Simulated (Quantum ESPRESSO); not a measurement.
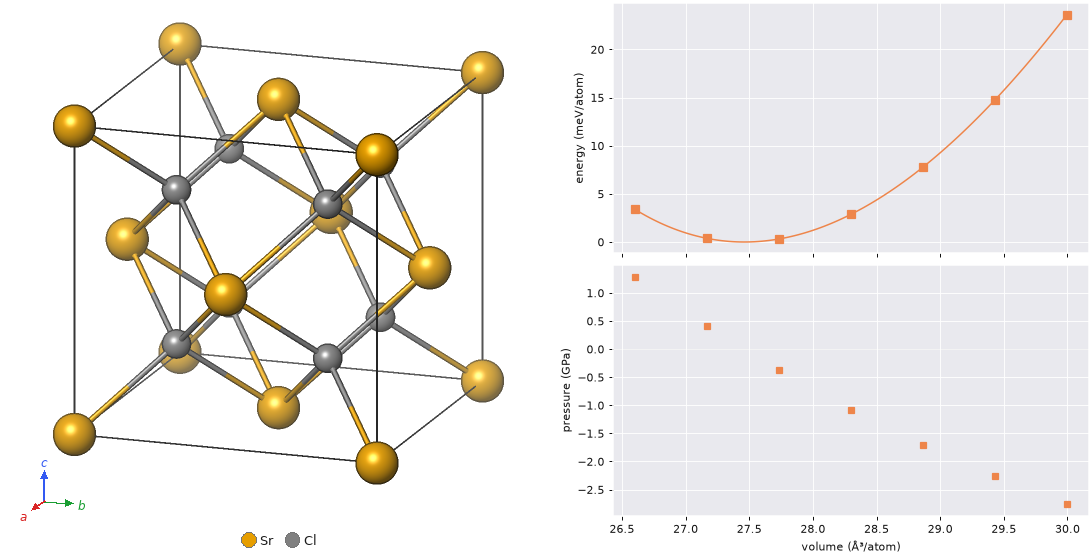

Caption: Energy and pressure against volume for SrCl₂, space group Fm-3m (No. 225). The conventional cell is drawn beside the plot.

A third-order Birch–Murnaghan fit gives V0 = 27.46 Å³/atom, B0 = 38.1 GPa and B′ = 4.6. The energy is 3.39 meV/atom at volume 26.60 Å³/atom and 23.63 meV/atom at 30.00 Å³/atom; the lowest computed point is at volume 27.73 Å³/atom (0.32 meV/atom), and no other minimum shows. The pressure falls from 1.29 GPa at volume 26.60 Å³/atom to −2.76 GPa at 30.00 Å³/atom, and changes sign near 27.46 Å³/atom.

Computed with Quantum ESPRESSO 7.5: plane-wave DFT, no spin polarisation; energies at scaled volumes of the given cell, shape and fractions fixed, counted from the fit's minimum, third-order Birch-Murnaghan fit. Level: PBEsol.

```
       setting            value
        k mesh            7×7×7
   occupations      Fermi–Dirac
smearing width          0.05 eV
    potentials  GBRV 1.5 PBEsol
   wave cutoff         612.3 eV
density cutoff          4898 eV
```

Cell as given: a = 4.933 Å, b = 4.933 Å, c = 4.933 Å, α = 60.00°, β = 60.00°, γ = 60.00°; 3 atoms.

Cost: the PBEsol equation of state behind this (3 atoms in its input) needed 2.8 min of wall time on 2 MPI ranks of AMD EPYC 7R43 (Zen 3). Launch command: `OMP_NUM_THREADS=1 mpirun -n 2 pw.x -nk 2 -in pw.in > pw.out`. The host was shared with other jobs, which can slow a run.
